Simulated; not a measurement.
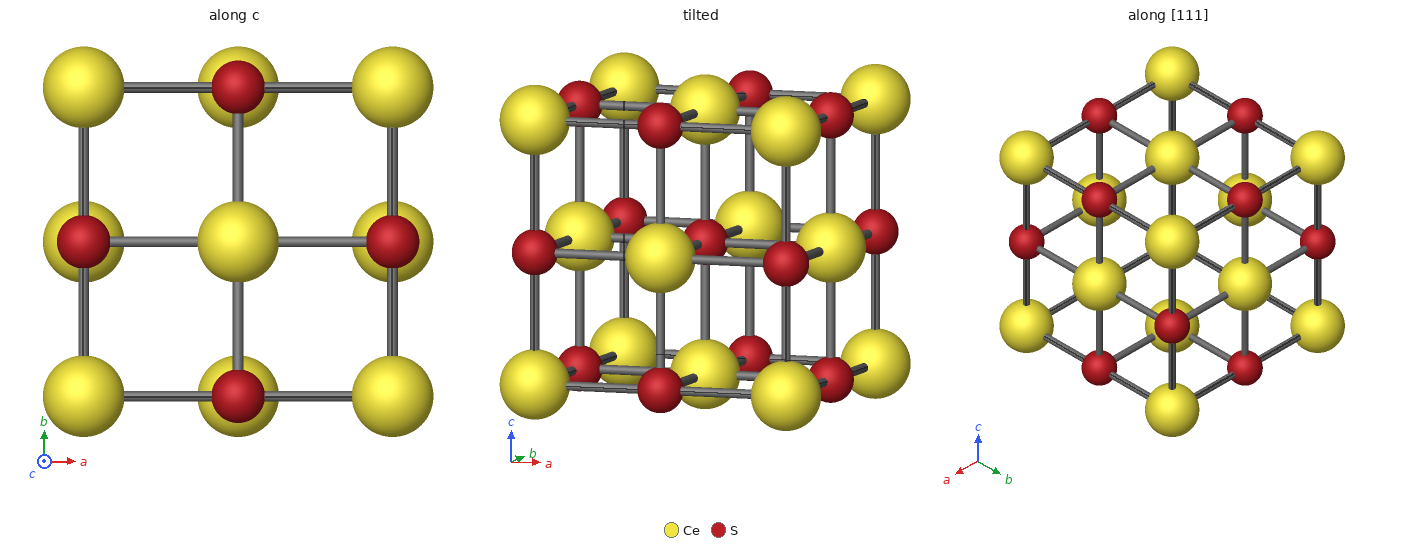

The crystal in a ball-and-stick representation, seen along the c axis, slightly off an axis and along [111]. One conventional unit cell is outlined, and atoms on its boundary appear in each equivalent place.

Pairs joined by sticks: Ce–S up to 3.58 Å (cut-off distances).

Q: Read off the composition.

A: CeS. The cell holds 4 Ce, 4 S, counting shared atoms by their share.

Q: Lattice type?

A: Face-centred cubic.

Q: State the space group and its number.

A: Fm-3m (No. 225), with Ce on 4a and S on 4b.

Q: Which known structure type is this?

A: Rock salt (NaCl type).

Q: What lies around S?

A: Six Ce in an octahedral arrangement.

Provenance: a structure listed in the Materials Project. Earlier steps of the study may have refined or changed the cell and positions. The program was used for an electronic-structure calculation on it.

Time and hardware: the run behind this (2 atoms in its input) took 22 s on one thread (processor not recorded). Command: `dft run input.yaml --threads 1 --pin off --max-ram 3072MiB --backend cpu --events-out ev --progress --plain --runs-dir out`. The program was a development build.
